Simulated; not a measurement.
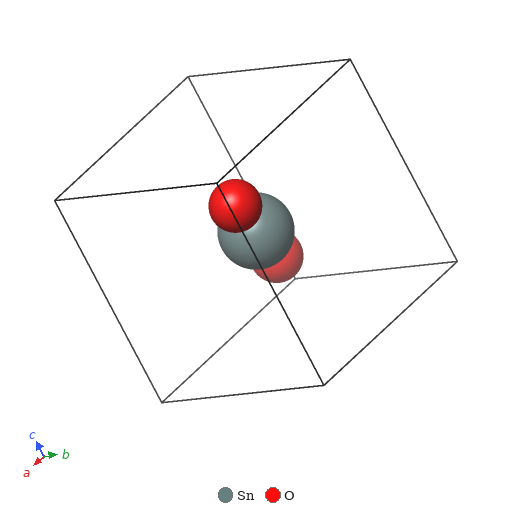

System: SnO₂, space group R-3m (No. 166). The picture shows the cell.

Structure:
```yaml
crystal:
  lattice:
    - [1.61709, 0.93363, 4.80059]
    - [-1.61709, 0.93363, 4.80059]
    - [0.00000, -1.86726, 4.80059]
  atoms:
    - { symbol: Sn, position: [0.50000, 0.50000, 0.50000] }
    - { symbol: O, position: [0.23717, 0.23717, 0.23717] }
    - { symbol: O, position: [0.76283, 0.76283, 0.76283] }
```

Calculation: one atom of a crystal moved over a plane, all else fixed, by plane-wave density functional theory with PAW datasets, free energies less that of the undisturbed cell. Level: LDA, no spin polarisation.

- wave cutoff: 420 eV
- k mesh: 12×12×12
- occupations: Gaussian
- smearing width: 0.05 eV
- k shift: (0, 0, 0) (mesh steps)
- start: as given
- moved atom: 1
- direction 1: (0, 1, 0) (Cartesian unit vector)
- direction 2: (0, 0, 1) (Cartesian unit vector)

Describe the result: the map of the energy change over displacement d2 and displacement d1. The grid: displacement d2 −0.3, −0.15, 0, 0.15, 0.3 Å; displacement d1 −0.3, −0.15, 0, 0.15, 0.3 Å.

At the origin the energy is lower than all eight neighbouring grid points, so a minimum lies at or close to the given structure. The energy change is least, 0.00 eV/cell, at displacement d2 of 0 Å and displacement d1 of 0 Å, and largest, 1.86 eV/cell, at displacement d2 of 0.3 Å and displacement d1 of −0.3 Å (and at equivalent points). Near the origin the softest direction lies along displacement d1, turned by about 6° so that displacement d2 takes the same sign; the curvature across the valley is 1.5 times that along it.

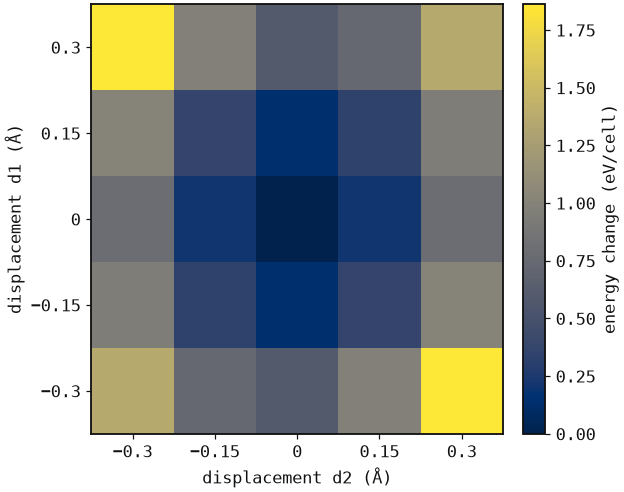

Keep in mind: reference crystal is not relaxed.

Run times: 13 of the runs behind this (LDA single point; inputs of 3 atoms) needed 13 to 64 s of wall time each (median 40 s), on one thread of AMD EPYC (Zen 3) or Intel Xeon at 2.5 GHz (Skylake/Cascade Lake). Launch command: `dft run input.yaml --threads 1 --pin off --max-ram 2560MiB --backend cpu --events-out ev --progress --plain --runs-dir out`. The hosts were shared, and the program was a development build.
